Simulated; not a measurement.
System: ScSi7O16 (cell charge −1, with a compensating background) (cell with a defect).

Input file:

```
crystal:
  lattice:
    - [4.981749744, 4.981749744, 0.0]
    - [4.981749744, -4.981749744, 0.0]
    - [0.0, 0.0, -7.3354252818]
  atoms:
    - { symbol: Sc, position: [0.5, 0.0, 0.5] }
    - { symbol: Si, position: [0.5, 0.5, 0.030651289] }
    - { symbol: Si, position: [0.0, 0.5, 0.5] }
    - { symbol: Si, position: [0.0, 0.0, -0.030651289] }
    - { symbol: Si, position: [0.2307592368, 0.2356413388, 0.2362497371] }
    - { symbol: Si, position: [0.2643586612, 0.7307592368, 0.7637502629] }
    - { symbol: Si, position: [0.7692407632, 0.7643586612, 0.2362497371] }
    - { symbol: Si, position: [0.7356413388, 0.2692407632, 0.7637502629] }
    - { symbol: O, position: [0.154438017, 0.4013105492, 0.3701464852] }
    - { symbol: O, position: [0.1803342639, 0.9260918417, 0.8514603905] }
    - { symbol: O, position: [0.7232846329, 0.9519187154, 0.3521801647] }
    - { symbol: O, position: [0.6835213971, 0.4289195791, 0.9150608794] }
    - { symbol: O, position: [0.4260918417, 0.3196657361, 0.1485396095] }
    - { symbol: O, position: [0.4519187154, 0.7767153671, 0.6478198353] }
    - { symbol: O, position: [0.9289195791, 0.8164786029, 0.0849391206] }
    - { symbol: O, position: [0.9013105492, 0.345561983, 0.6298535148] }
    - { symbol: O, position: [0.0710804209, 0.1835213971, 0.0849391206] }
    - { symbol: O, position: [0.0986894508, 0.654438017, 0.6298535148] }
    - { symbol: O, position: [0.5739081583, 0.6803342639, 0.1485396095] }
    - { symbol: O, position: [0.5480812846, 0.2232846329, 0.6478198353] }
    - { symbol: O, position: [0.2767153671, 0.0480812846, 0.3521801647] }
    - { symbol: O, position: [0.3164786029, 0.5710804209, 0.9150608794] }
    - { symbol: O, position: [0.845561983, 0.5986894508, 0.3701464852] }
    - { symbol: O, position: [0.8196657361, 0.0739081583, 0.8514603905] }
  host:
    lattice:
      - [-2.490874872, 2.490874872, 3.6677126409]
      - [2.490874872, -2.490874872, 3.6677126409]
      - [2.490874872, 2.490874872, -3.6677126409]
    atoms:
      - { symbol: Si, position: [0.0, 0.0, 0.0] }
      - { symbol: Si, position: [0.75, 0.25, 0.5] }
      - { symbol: O, position: [0.375, 0.2214286398, 0.3464286398] }
      - { symbol: O, position: [0.9714286398, 0.625, 0.8464286398] }
      - { symbol: O, position: [0.7785713602, 0.125, 0.1535713602] }
      - { symbol: O, position: [0.875, 0.0285713602, 0.6535713602] }
total_charge: -1
basis:
  ecutwfc: 420
  xc_grid: 2
kpoints:
  mp_grid: { grid: [2, 2, 2], shift: [0.5, 0.5, 0.5] }
hamiltonian:
  xc: pbesol
scf:
  occupations: { method: gaussian, width: 0.02 }
output:
  forces: true
  stress: false
  eigenvalues: true
  charged_corrections:
    defect_position: [0.5, 0.0, 0.5]
    epsilon: [[3.8701, 0.0, 0.0], [0.0, 3.8701, 0.0], [0.0, 0.0, 4.095]]
  write_density: true
  write_potential: true
  elf: true
  volumetric_format: npy
relax:
  adjacent_minimum: "off"
  f_tol: 0.03
  max_steps: 40
```

Launched as:

```sh
dft run input.yaml --threads 8 --pin off --max-ram 16384MiB --backend cpu --events-out ev --progress --plain --runs-dir out
```

The fields are those of the run's last geometry, not of the input's.

The calculation used DFT PBEsol, scalar-relativistic, plane waves, PAW.

> Predict the valence pseudo-density and electron localisation function between the atoms.

Si–O (1.63 Å): ρ is about 1.2 e/Å³ halfway; the ELF peaks at about 0.85 between the atoms, as expected for a polar covalent bond.

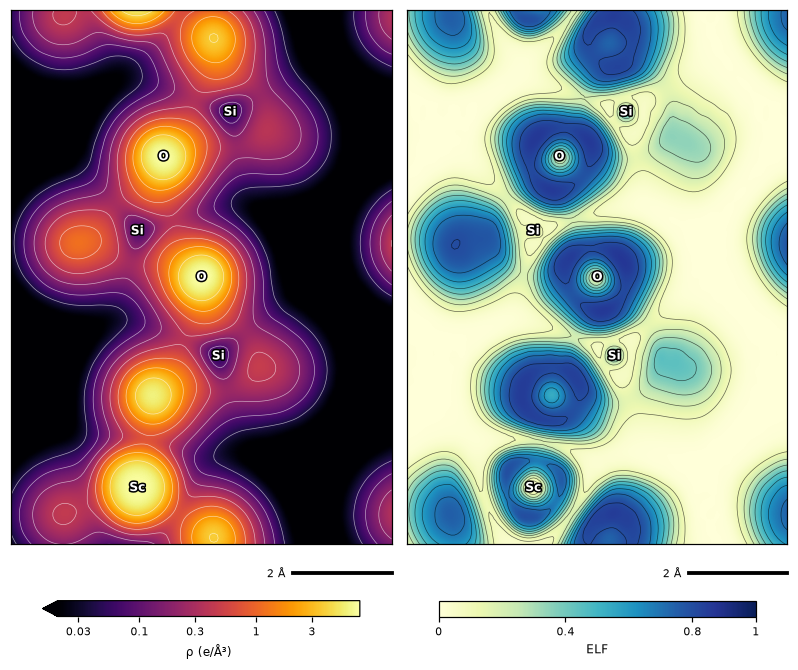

Computed valence pseudo-density and electron localisation function on the (011̄) plane of the calculation cell, in this order. Atoms just off the plane (O, 0.3 Å away) can leave unmarked features too.

The density is the valence pseudo-density of a PAW calculation; it isn't the true density close to the nuclei.

The PBEsol relaxation behind this (24 atoms in its input) took 4.3 s on 8 threads of Arm Neoverse V2, with a peak memory of 0.55 GiB. The machine was shared, so the time is rough. The program was a development build.
